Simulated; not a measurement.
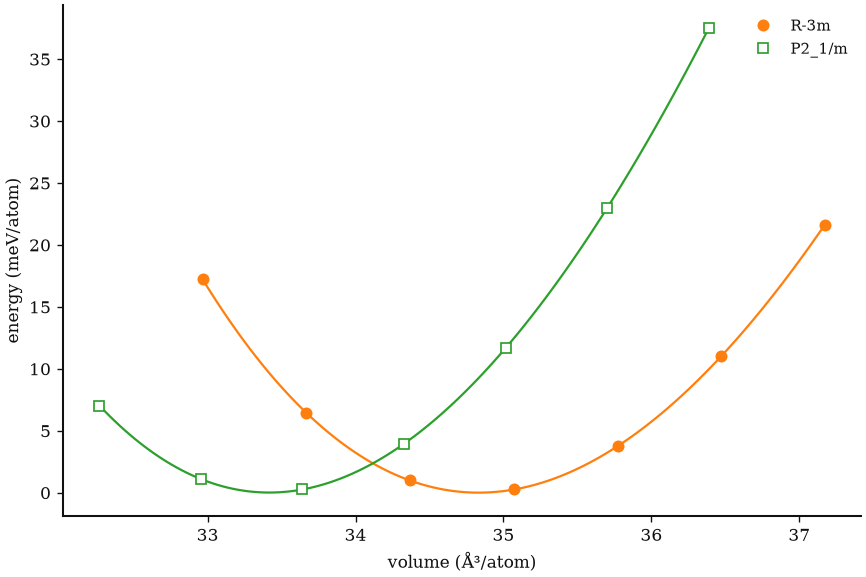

The picture above shows the energy against volume, with one curve for each structure, for Bi. Each energy curve has its own zero, so the curves don't rank the structures.

How it was computed, with an electronic-structure code: all-electron LAPW DFT, no spin polarisation; energies at scaled volumes of the given cell, shape and fractions fixed, counted from the fit's minimum, third-order Birch-Murnaghan fit. Level: PBEsol.

- occupations: Fermi–Dirac
- smearing width: 0.05 eV
- potentials: all electron LAPW, scalar relativistic

Settings that differ: R-3m: k mesh 7×7×7; P2_1/m: k mesh 6×6×4.

Question: Order the curves by fitted equilibrium volume, smallest first.

Answer: P2_1/m 33.416, R-3m 34.831 Å³/atom.

Question: Order the curves by fitted bulk modulus, smallest first.

Answer: R-3m 49.8, P2_1/m 53.4 GPa.

Caveats: spin-orbit coupling left out, heavy elements; the atomic fractions, and in a volume scan the shape, are frozen while scaling, which makes layered, chain and framework solids too stiff.

The computed values:

R-3m:
```
volume (Å³/atom)  energy (meV/atom)
           32.97              17.22
           33.67               6.45
           34.37               0.98
           35.07               0.25
           35.77               3.75
           36.47              11.01
           37.17              21.64
```

P2_1/m:
```
volume (Å³/atom)  energy (meV/atom)
           32.27               7.03
           32.95               1.09
           33.64               0.25
           34.33               3.93
           35.01              11.66
           35.70              22.97
           36.39              37.48
```

Cost: of two timed runs behind this (PBEsol equation of state; inputs of 2 to 4 atoms), the shorter took 2.2 min of wall time and the longer 3.7 min, on 1 to 2 threads of Arm Neoverse V2 or Intel Xeon Platinum 8488C (Sapphire Rapids). The hosts were shared, so the times are rough. The program was a development build.
